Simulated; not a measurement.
FeCo$_{3}$

Input

```
crystal:
  lattice:
    - [2.4727487946, 0.0, 0.0]
    - [0.0, 2.4727487946, 0.0]
    - [0.0, 0.0, 7.2495909579]
  atoms:
    - { symbol: Fe, position: [0.0, 0.0, 0.0], spin: 3.18 }
    - { symbol: Co, position: [0.5, 0.5, 0.739121436], spin: 2.13 }
    - { symbol: Co, position: [0.0, 0.0, 0.5], spin: 2.1 }
    - { symbol: Co, position: [0.5, 0.5, 0.260878564], spin: 2.13 }
basis:
  ecutwfc: 500
kpoints:
  mp_grid: { grid: [14, 14, 6] }
hamiltonian:
  xc: r2scan
scf:
  occupations: { method: gaussian, width: 0.15 }
output:
  forces: true
  stress: true
  eigenvalues: true
  populations: true
  write_density: true
  write_potential: true
  elf: true
  volumetric_format: npy
magnetization:
  spin_polarized: true
```

Run with:

```sh
dft run input.yaml --threads 2 --pin off --max-ram 5120MiB --backend cpu --events-out ev --progress --plain --runs-dir out
```

Below, planes, directions and counts refer to the conventional cell (a = 2.47 Å, b = 2.47 Å, c = 7.25 Å, α = 90.00°, β = 90.00°, γ = 90.00°).

Space group P4/mmm; a cell that goes back to a database of computed crystals (as listed there, or changed since), not necessarily the ambient phase; spin-polarised.

Theory: DFT r2SCAN, scalar-relativistic, plane waves, PAW.

Core electrons are frozen (PAW), and the valence fields are smoothed inside the atomic spheres.

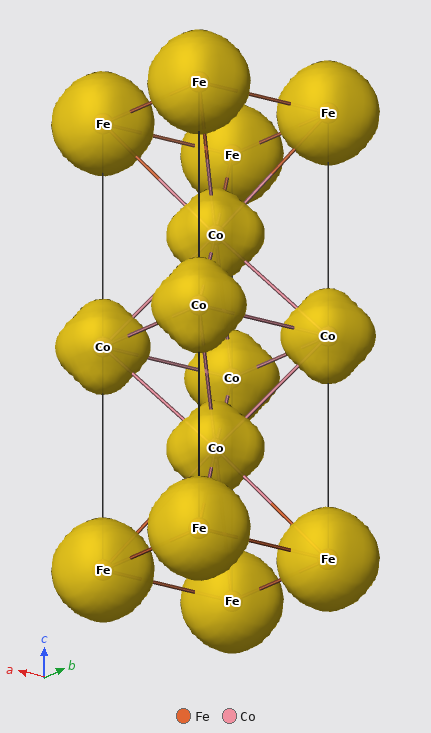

Figure 1. Isosurface of the spin density at +0.3 e/Å³ (yellow), seen at an oblique angle. Sticks mark near contacts.

**Describe the spin distribution.**

The largest spin moments sit on Fe: +2.9 μB; Co: +1.9 μB (×3) in one cell of 4 atoms: parallel main moments (a ferromagnetic arrangement) in this solution. The cell of the calculation (4 atoms) carries 8.2 μB of net spin moment.

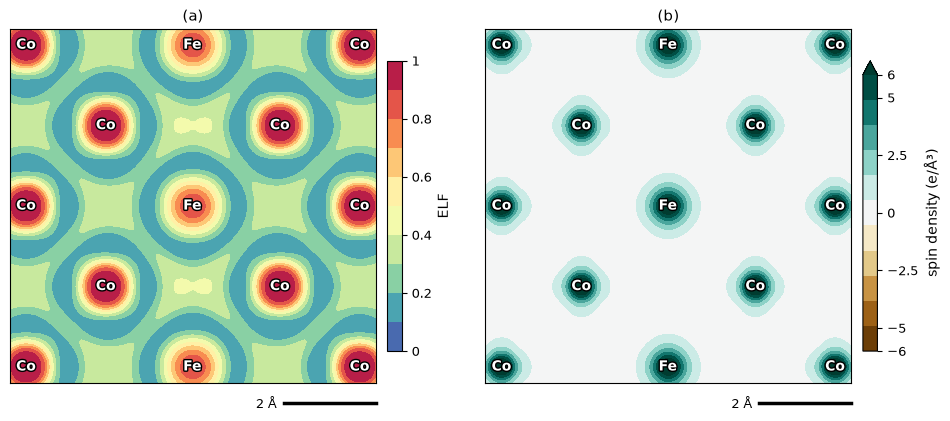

Figure 2. (a) ELF; (b) magnetisation density (up minus down) on the (110) plane of the conventional cell.

**What does the map show?**

The section cuts through Fe and Co sites.
Co–Co (2.46 Å): the ELF is about 0.25 at the midpoint: no localised pair shows between them.
Fe–Co (2.58 Å): the ELF is about 0.30 at the midpoint (no shared electron pair shows on this line).
The features right at Fe and Co lie inside the PAW spheres, where the map follows smoothed inner orbitals and isn't to be read closely.

**Does the calculation give a band gap?**

It is metallic or semimetallic at this level of theory: no gap opens.

Cost: the r2SCAN single point behind this (4 atoms in its input) took 95 s of wall time on 2 threads of virtual AMD Turin (Zen 5), with a peak memory of 1.1 GiB. The host was shared with other jobs. The program was a development build.
